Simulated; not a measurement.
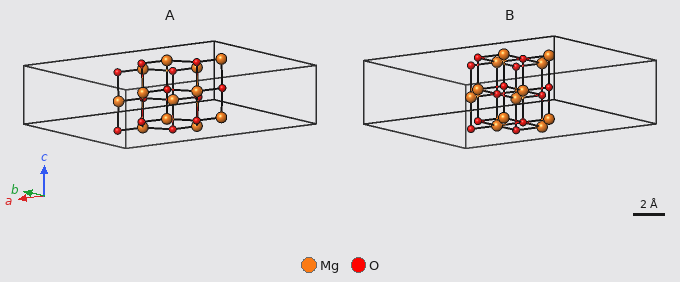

Two geometries of a wire of composition MgO, drawn at one scale. One is the start of a relaxation, the other its converged end. The picture is a ball-and-stick view of the cell of the calculation, with the vacuum cut short, seen from a free direction.

Method: DFT PBE, scalar-relativistic, plane waves, PAW. (plane-wave cutoff 420 eV; k-point mesh 1 × 1 × 8; occupations gaussian; smearing width 0.05 eV; no spin polarisation; cell relaxed at fixed a, b, alpha, beta, gamma; force threshold 0.02 eV/Å; at most 45 steps)

> Which one is relaxed?

Structure A is the relaxed one. Case: wire along [0 0 1], 16 atoms a period. The largest moves relative to the centre of the atoms, 1.16 Å, are those of Mg atoms. By element the largest moves are Mg 1.16 Å, O 1.12 Å. Along the periodic axis the drawn cell goes c 4.254 → 3.917 Å (−7.9 %). Among the contacts that change: Mg–O 2.127 → 4.404 Å, Mg–Mg 3.008 → 2.766 Å, Mg–Mg 3.008 → 2.789 Å, Mg–O 2.127 → 1.961 Å. Near contacts open, among them: Mg–O (2.13 → 4.40 Å). Among the angles between lasting bonds that change: Mg–O–Mg 180.0° → 108.3°, O–Mg–O 180.0° → 112.3°, O–Mg–O 90.0° → 127.8°. After 11 accepted moves (13 points after the start) the energy has fallen by 4.489 eV per cell of the calculation. The largest force component goes from 1.5 to 0.0018 eV/Å. The SCF was repeated twice at an unchanged geometry on a basis and grid sized afresh for the cell, which shifted the energy by 22.4 meV per cell of the calculation at most.

Time and hardware: the PBE cell relaxation behind this (16 atoms in its input) needed 45 s of wall time on 4 threads of AMD EPYC 9R45 (Zen 5), with a peak memory of 1.9 GiB. The command was `dft run input.yaml --threads 4 --pin off --max-ram 11264MiB --backend cpu --events-out ev --progress --plain --runs-dir out`. The host was shared, so the time is rough. The program was a development build.
